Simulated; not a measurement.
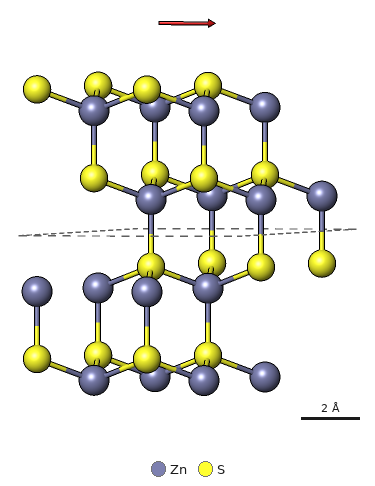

Energy scan for crystalline ZnS (F-43m), in which the crystal above a cut along the (1 −1 1) plane of the conventional cell (between a plane of S below and one of Zn above, 2.34 Å apart) is slid rigidly by fractions of an in-plane lattice vector 3.82 Å long (a generalised stacking fault). One cut stands in each cell, which starts 9.4 Å high; nothing is relaxed, and the dashed outline marks the cut, the arrow on top the direction of slip. The picture shows the perfect crystal around the cut (dashed). The picture is a ball-and-stick view of the layers on both sides of the cut, seen from the side, nearly along the cut plane.

Method: DFT PBE, scalar-relativistic, plane waves, PAW. (plane-wave cutoff 420 eV; k-point mesh 8 × 8 × 3; occupations gaussian; smearing width 0.05 eV; no spin polarisation). Energies (free energies at the smearing named) are counted from the cell as listed in its source, which wasn't relaxed.

The input:
```yaml
crystal:
  lattice:
    - [2.70465, -2.70465, 0.0]
    - [2.70465, 0.0, -2.70465]
    - [5.4093, 5.4093, 5.4093]
  atoms:
    - { symbol: Zn, position: [0.6666666667, 0.6666666667, 0.3333333333] }
    - { symbol: Zn, position: [0.0, 0.0, 0.0] }
    - { symbol: Zn, position: [0.3333333333, 0.3333333333, 0.6666666667] }
    - { symbol: S, position: [0.6666666667, 0.6666666667, 0.0833333333] }
    - { symbol: S, position: [1.0, 1.0, 0.75] }
    - { symbol: S, position: [0.3333333333, 0.3333333333, 0.4166666667] }
basis:
  ecutwfc: 420
kpoints:
  mp_grid: { grid: [8, 8, 3] }
hamiltonian:
  xc: pbe
scf:
  occupations: { method: gaussian, width: 0.05 }
output:
  forces: true
  stress: true
  eigenvalues: true
  write_density: true
  write_potential: true
  elf: true
  volumetric_format: npy
```

Run as
```bash
dft run input.yaml --threads 2 --pin off --max-ram 5120MiB --backend cpu --events-out ev --progress --plain --runs-dir out
```

Question: Predict the energy profile (the slip: 0.00, 0.10, 0.20, 0.30, 0.40, 0.50, 0.60, 0.70, 0.80, 0.90, 1.00).

Answer:
```csv
slip (fraction of the lattice vector),γ (mJ/m²)
0.00,0
0.10,58
0.20,238
0.30,519
0.40,797
0.50,918
0.60,797
0.70,519
0.80,238
0.90,58
1.00,0
```

Points that are alike by symmetry were computed once.

The curve starts and ends at zero, since a full lattice vector restores the crystal. Its highest computed point is 918 mJ/m² at slip 0.50, which the unstable stacking-fault energy of this rigid path equals or slightly exceeds. No local minimum shows among the points, so there is no metastable fault on this line. The path is symmetric about half-way. Relaxation across the fault would lower the values.

Run times: 6 of the runs behind this (PBE single point; inputs of 6 atoms) took 5.7 to 20 s of wall time each (median 17 s), on 2 threads of Intel Xeon Platinum 8259CL (Skylake/Cascade Lake). The hosts were shared, and the program was a development build.
